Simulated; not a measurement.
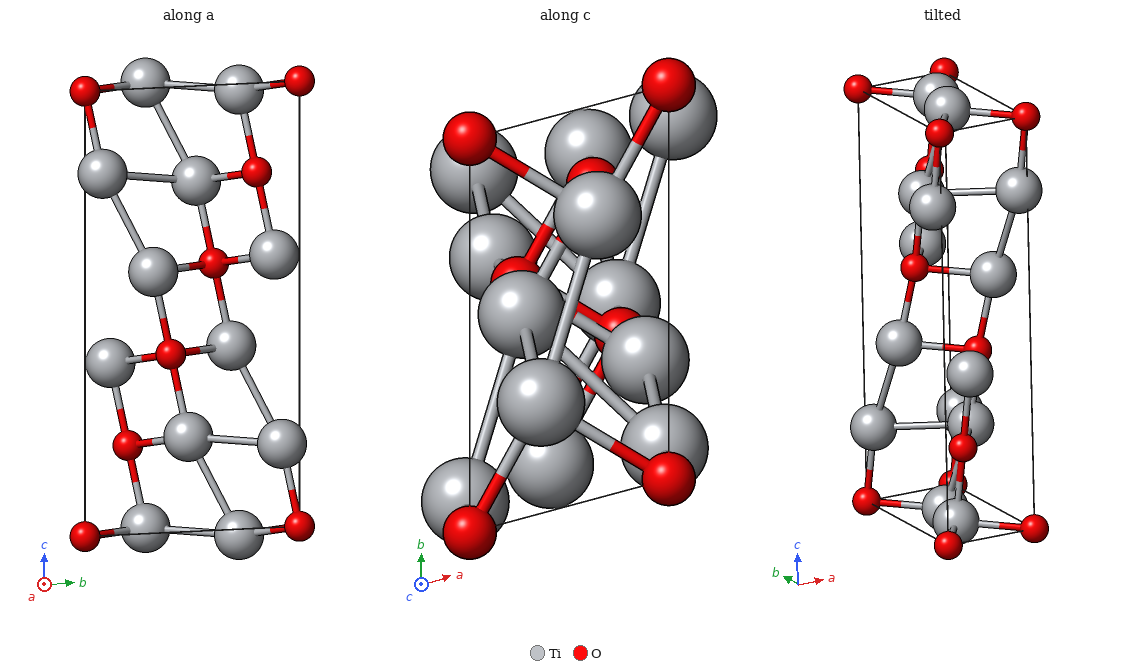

Shown here is a ball-and-stick view of the crystal, taken along the a axis, along the c axis and slightly off an axis. The conventional unit cell is drawn as a box.

Q: What ratio of elements does the structure have?

A: Ti₂O. The cell holds 10 Ti, 5 O, counting shared atoms by their share.

Q: What lattice type does the structure have?

A: Primitive triclinic.

Q: What is the Hermann-Mauguin symbol of the space group?

A: P-1 (No. 2).

The model was built from a structure as deposited in the Crystallography Open Database. The cell was then strained or its atoms displaced on purpose. It was the input of a calculation with the program.

At this level of theory the run's own cell isn't at rest (force components up to 0.7 eV/Å), so its distances can differ from those at equilibrium, the more so the softer the solid.

Time and hardware: the r2SCAN single point behind this (15 atoms in its input) took 4.4 min (wall time) on 2 threads of virtual AMD Turin (Zen 5), with a peak memory of 3.7 GiB. The host was shared, so the time is rough. The program was a development build.
